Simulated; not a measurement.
Read the following structure.

```cif
data_structure
_symmetry_space_group_name_H-M 'P 1'
_symmetry_Int_Tables_number 1
_cell_length_a 4.3210
_cell_length_b 4.3210
_cell_length_c 7.1004
_cell_angle_alpha 90.000
_cell_angle_beta 90.000
_cell_angle_gamma 120.000
_cell_volume 114.81
loop_
_atom_site_label
_atom_site_type_symbol
_atom_site_fract_x
_atom_site_fract_y
_atom_site_fract_z
_atom_site_occupancy
In1 In 0.66667 0.33333 0.50049 1
In2 In 0.33333 0.66667 0.00049 1
As1 As 0.66667 0.33333 0.87501 1
As2 As 0.33333 0.66667 0.37501 1
```

Question: Say what kind of structure these coordinates give.

Answer: Its composition is InAs. Its lattice is primitive hexagonal, its space group P6_3mc (No. 186). Its structure type: wurtzite. Content of the cell: 2 In, 2 As (Z = 2). Each In atom has four As in a tetrahedral arrangement at 2.65 to 2.66 Å around it. Each As atom has four In in a tetrahedral arrangement at 2.65 to 2.66 Å around it. The bonds build a three-dimensional framework.

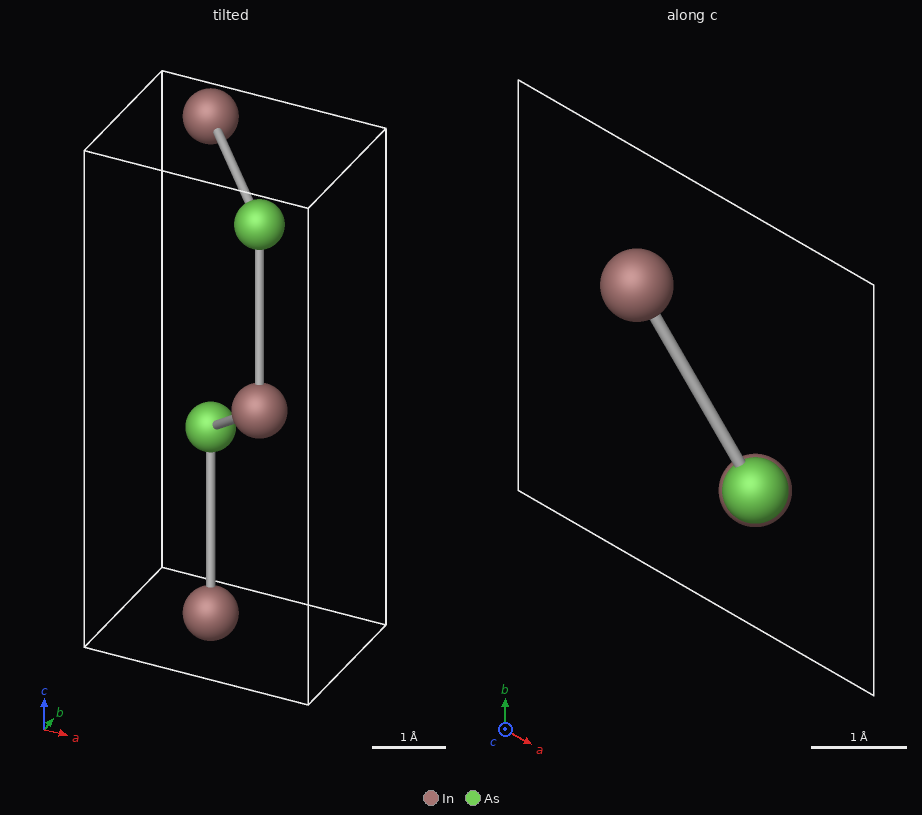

An orthographic ball-and-stick view of the structure, slightly off an axis and along the c axis. The outline marks the conventional unit cell.

Its origin is a structure listed in the Materials Project. The cell was then strained or its atoms displaced on purpose. It was relaxed at fixed volume with DFT PBE, scalar-relativistic, plane waves, PAW.

The PBE fixed-volume relaxation behind this (4 atoms in its input) took 33 s on one thread of Intel Xeon Platinum 8488C (Sapphire Rapids). Command: `dft run input.yaml --threads 1 --pin off --max-ram 2560MiB --backend cpu --events-out ev --progress --plain --runs-dir out`. The host was shared, so the time is rough. The program was a development build.
